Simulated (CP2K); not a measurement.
**A series of single points on GaAs**

System: GaAs (F-43m, 2 atoms in the cell).
Method: Kohn-Sham DFT of a periodic cell, PBEsol, GTH-PBE with UZH-TZVP basis, no spin polarisation (CP2K 2026.2).

The 6 runs differ only in the geometry, by an even scaling of the cell at fixed fractional positions. The structure derives from an entry of the Crystallography Open Database.

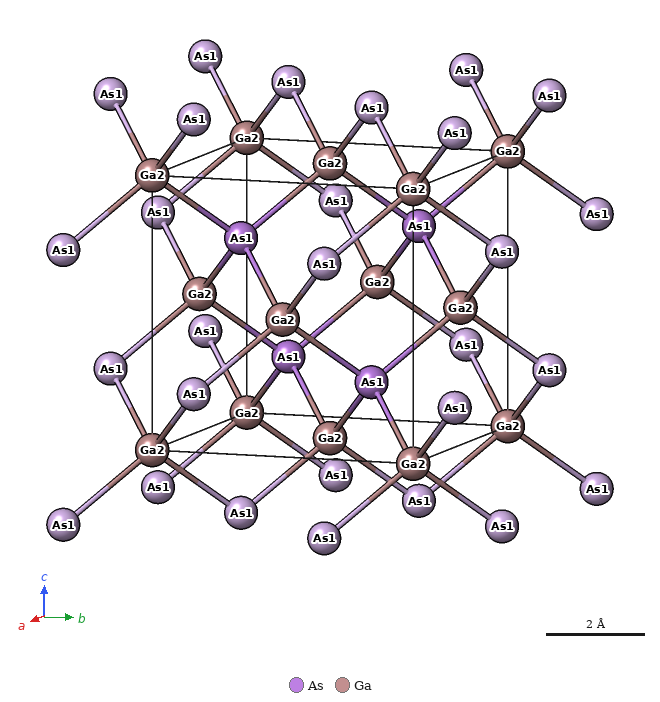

Figure 1. The structure of run 4 (ball-and-stick view of the cell 4 times as large as that of the calculation, set on its symmetry axes, seen slightly off an axis; neighbours outside the cell are drawn fainter; atoms are numbered from 1 in the order of the input).

## Input of run 4
```
&GLOBAL
  PROJECT gaas_eos
  RUN_TYPE ENERGY_FORCE
  PRINT_LEVEL LOW
&END GLOBAL
&FORCE_EVAL
  METHOD QS
  STRESS_TENSOR ANALYTICAL
  &DFT
    BASIS_SET_FILE_NAME BASIS_MOLOPT_UZH
    POTENTIAL_FILE_NAME POTENTIAL_UZH
    WFN_RESTART_FILE_NAME previous-RESTART.kp
    &MGRID
      CUTOFF 450
      REL_CUTOFF 60
      NGRIDS 5
    &END MGRID
    &QS
      METHOD GPW
      EPS_DEFAULT 1.0E-10
    &END QS
    &KPOINTS
      SCHEME MONKHORST-PACK 8 8 8
      GAMMA_CENTERED T
      SYMMETRY T
      SYMMETRY_BACKEND SPGLIB
    &END KPOINTS
    &SCF
      SCF_GUESS RESTART
      EPS_SCF 1.0E-6
      MAX_SCF 100
      ADDED_MOS 10
      CHOLESKY OFF
      EPS_EIGVAL 1.0E-7
      &DIAGONALIZATION ON
        ALGORITHM STANDARD
      &END DIAGONALIZATION
      &MIXING ON
        METHOD BROYDEN_MIXING
        ALPHA 0.4
        BETA 1.5
        NBUFFER 8
      &END MIXING
      &SMEAR ON
        METHOD FERMI_DIRAC
        ELECTRONIC_TEMPERATURE [K] 580.226
      &END SMEAR
    &END SCF
    &XC
      &XC_FUNCTIONAL
        &GGA_X_PBE_SOL
        &END GGA_X_PBE_SOL
        &GGA_C_PBE_SOL
        &END GGA_C_PBE_SOL
      &END XC_FUNCTIONAL
    &END XC
    &PRINT
      &KPOINTS ON
      &END KPOINTS
      &MULLIKEN ON
      &END MULLIKEN
      &MO ON
        ENERGIES T
        OCCUPATION_NUMBERS T
        &EACH
          QS_SCF 0
        &END EACH
        ADD_LAST NUMERIC
      &END MO
    &END PRINT
  &END DFT
  &SUBSYS
    &CELL
      ABC 4.0242456758 4.0242456758 4.0242456758
      ALPHA_BETA_GAMMA 60.0000000000 60.0000000000 59.9999999999
      PERIODIC XYZ
    &END CELL
    &COORD
      As  6.0363685137 3.4850989863 2.4643371263
      Ga  0.0000000000 0.0000000000 0.0000000000
    &END COORD
    &KIND As
      BASIS_SET TZVP-MOLOPT-PBE-GTH-q5
      POTENTIAL GTH-PBE-q5
    &END KIND
    &KIND Ga
      BASIS_SET TZVP-MOLOPT-PBE-GTH-q13
      POTENTIAL GTH-PBE-q13
    &END KIND
    &PRINT
      &ATOMIC_COORDINATES ON
      &END ATOMIC_COORDINATES
      &CELL ON
      &END CELL
    &END PRINT
  &END SUBSYS
  &PRINT
    &FORCES ON
    &END FORCES
    &STRESS_TENSOR ON
    &END STRESS_TENSOR
  &END PRINT
&END FORCE_EVAL
```

Command:
```bash
OMP_NUM_THREADS=2 cp2k.psmp -i gaas_eos.inp -o gaas_eos.out
```

Run 2 has the same physical settings and fractional positions; its lattice vectors (Å) are:
```
   3.943739    0.000000    0.000000
   1.971870    3.415378    0.000000
   1.971870    1.138459    3.220049
```

## Results, with one run withheld

| run | volume per atom (Å³) | free energy per atom, from the lowest run given (meV) | pressure (GPa) | gap on the mesh (eV) |
| --- | --- | --- | --- | --- |
| 1 | 21.234 | 38.05 | 6.98 | 0.84 |
| 2 | 21.686 | ? | ? | ? |
| 3 | 22.138 | 9.61 | 3.25 | 0.53 |
| 4 | 23.041 | 0.00 | 0.28 | 0.23 |
| 5 | 23.493 | 0.99 | −0.95 | 0.09 |
| 6 | 23.945 | 5.25 | −2.04 | 0.00 |

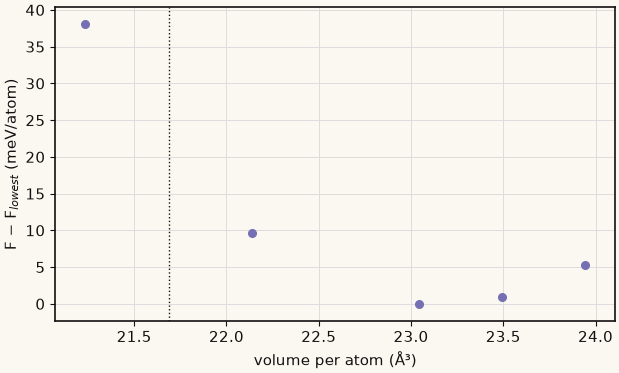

Figure 2. Free energy per atom of the runs given; the dotted line marks run 2.

Estimate the energy of run 2 from the others.

A cubic polynomial in V^(−2/3) (the Birch–Murnaghan form), fitted to the 5 runs given, misses them by at most 0.01 meV per atom. With x = V^(−2/3) − 0.12461 Å⁻², it reads F = 1.4291 + 2071 x + 7.1409e+05 x² + 2.9914e+06 x³ (meV per atom). At run 2 it gives 21.19 meV per atom, and the run itself gives 21.20. The slope of the fit gives a pressure −dF/dV of 5.00 GPa there, and the run prints 5.01 GPa. The fit has its minimum at 23.140 Å³ per atom, where V d²F/dV² gives 65.4 GPa: the bulk modulus at this level, since symmetry fixes the shape and the positions. The gap on the mesh goes, without turning, from 0.84 eV in run 1 to 0.00 eV in run 6; run 2 has 0.68 eV. These are gaps of this functional on this mesh, which can miss the band edges; they aren't the measured gap.

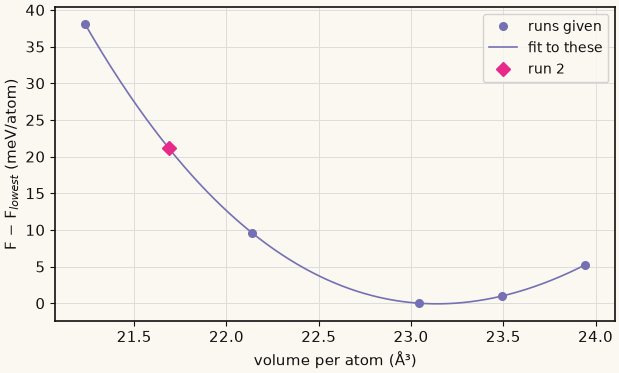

Figure 3. The fit and the withheld run.

## Some lines of the output (run 2)
```
[...]
  Fermi energy:                                                 0.18543826055584
  Total energy:                                               -80.75312185793921
  Total energy (extrapolated to T->0):                        -80.75312174628263
 MO| E(Fermi):            0.185438 a.u.          5.046032 eV
 MO| Band gap:            0.140367 a.u.          3.819588 eV
 MO| Band gap:            0.152424 a.u.          4.147663 eV
 MO| Band gap:            0.141801 a.u.          3.858597 eV
 MO| Band gap:            0.154623 a.u.          4.207514 eV
 MO| Band gap:            0.155253 a.u.          4.224652 eV
 MO| Band gap:            0.154017 a.u.          4.191017 eV
 MO| Band gap:            0.191362 a.u.          5.207222 eV
 MO| Band gap:            0.212786 a.u.          5.790196 eV
 MO| Band gap:            0.213982 a.u.          5.822739 eV
 MO| Band gap:            0.183751 a.u.          5.000132 eV
```

Run times: 6 timed runs behind this (PBEsol single point; inputs of 2 atoms) took 22 to 27 s of wall time each (median 23 s), on 2 threads of Arm Neoverse V2. The hosts were shared, so the times are rough.
